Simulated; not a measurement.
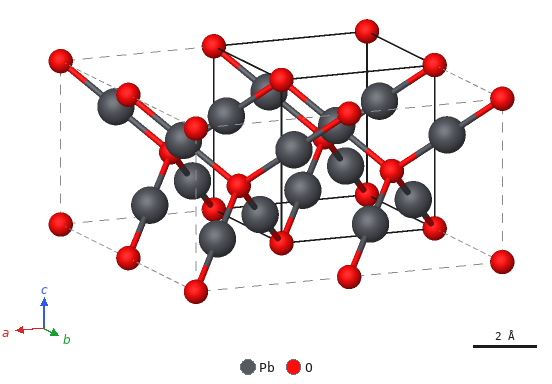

This ball-and-stick model is shown from a general direction. The drawing covers 2×2×1 cells, and the solid lines enclose one conventional unit cell. Cell: a = 5.380 Å, b = 5.380 Å, c = 5.380 Å, α = 90.00°, β = 90.00°, γ = 90.00°.

Notes on the structure:

Its composition is Pb₂O. The atoms follow space group Pn-3m (No. 224); the Bravais lattice is primitive cubic. Among the common structure types it is cuprite (Cu₂O) type. The cell comprises 2 formula units: 4 Pb, 2 O. Pb is coordinated by two O in a linear arrangement at about 2.3 Å. Around each O lie four Pb in a tetrahedral arrangement at about 2.3 Å. The bonds build a three-dimensional framework.

The cell started as a structure as deposited in the Crystallography Open Database. Earlier steps of the study, as a rule a relaxation of our own, may have changed the cell and positions, so they can lie some per cent off the listed ones. The program was used for an electronic-structure calculation on it.

Run time: the PBE single point behind this (6 atoms in its input) took 6 s of wall time on one thread of Arm Neoverse V1, with a peak memory of 0.37 GiB. The host was shared with other jobs. The program was a development build.
